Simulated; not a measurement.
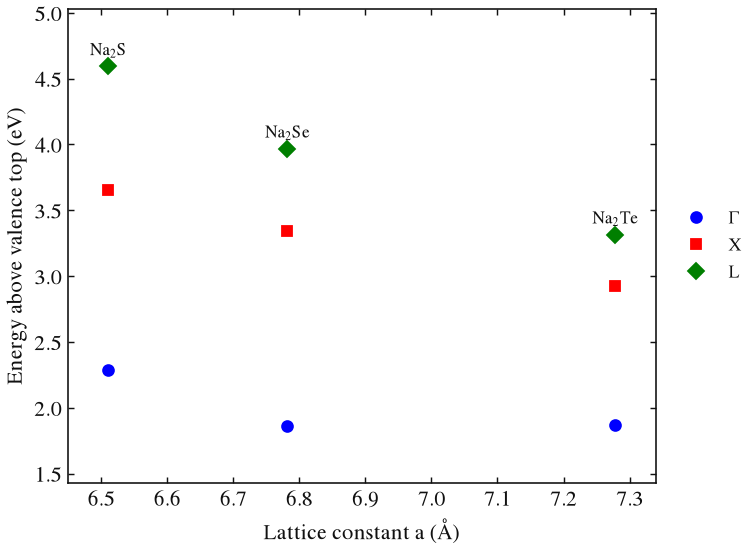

Lowest conduction level at each named k point, counted from the valence-band top at Γ, for three antifluorite-type crystals against the lattice constant, each in a cell relaxed with r2SCAN. All by the program with LDA, without spin-orbit coupling, no moments; potentials: built-in PAW set.

How does the value at Γ change from S to Te?

Answer. Na2S 2.29, Na2Se 1.86 and Na2Te 1.87 eV: it falls by 0.42 eV overall, and Na2Se and Na2Te lie too close to rank.

With the valence top at Γ, which of these have their lowest conduction level there too?

Answer. Na2S, Na2Se and Na2Te (direct among these points).

```
compound  a (Å)  k mesh  Γ (eV)  X (eV)  L (eV)
    Na2S  6.511   8×8×8    2.29    3.65    4.59
   Na2Se  6.782   6×6×6    1.86    3.34    3.97
   Na2Te  7.278   6×6×6    1.87    2.92    3.31
```

The PAW data sets were made with another functional. LDA, GGA and most meta-GGA functionals understate gaps. Spin-orbit coupling is left out, which matters for Te and Se.

Cost: 3 timed runs behind this (LDA single point; inputs of 3 atoms) took 1.2 to 2.1 s of wall time each, on 2 threads of Intel Xeon Platinum 8488C (Sapphire Rapids), where recorded. Some hosts were shared with other jobs. The program was a development build.
